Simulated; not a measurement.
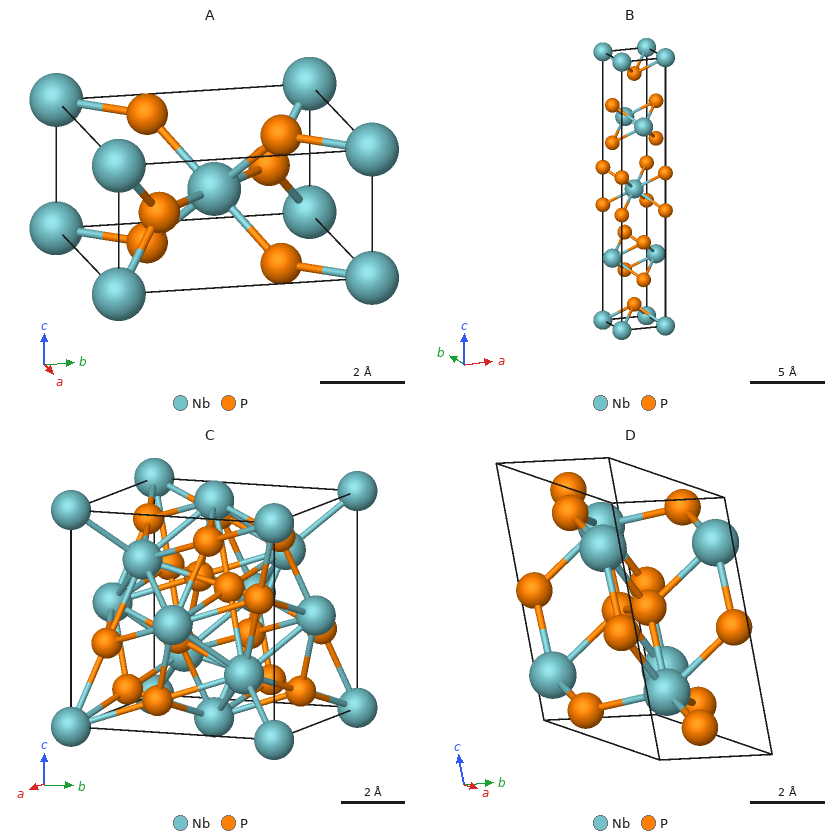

Four structures of NbP2, each relaxed to rest (conventional cells in solid outline, small ones repeated, each panel with its own scale). Method: DFT PBE, scalar-relativistic, plane waves, PAW, without spin polarisation.

Give the type and space group of each panel.

Answer. A: 6 atoms a cell on a primitive tetragonal lattice, P4_2/mnm; B: 12 atoms a cell on a body-centred tetragonal lattice, I4_1/amd; C: cubic Laves phase (C15, MgCu₂ type), Fd-3m; D: 12 atoms a cell on a base-centred monoclinic lattice, C2/m.

Rank them by energy, lowest first.

Answer. D, then B (+445 meV/atom), A (+607 meV/atom) and C (+1051 meV/atom), energies at zero smearing.

Collect the results in a table.

Answer.
| panel | structure | E − E(lowest) (meV/atom) | volume (Å³/atom) | gap (eV) |
| --- | --- | --- | --- | --- |
| D | C2/m | 0 | 16.1 | metal |
| B | I4_1/amd | 445 | 16.1 | metal |
| A | P4_2/mnm | 607 | 20.8 | metal |
| C | Fd-3m | 1051 | 14.8 | metal |

Some of these may be structure types tried for this composition rather than known phases, and the most stable form need not be among them. Gaps are taken on the k-mesh, the band path or extra points of each run.

Time and hardware: 4 timed runs behind this (PBE cell relaxation; inputs of 6 to 12 atoms) took 11 s to 4.7 min of wall time each, on 1 to 2 threads of various Intel Xeon processors. Launch command of the longest: `dft run input.yaml --threads 2 --pin off --max-ram 5120MiB --backend cpu --events-out ev --progress --plain --runs-dir out`. The hosts were shared with other jobs. The program was a development build.
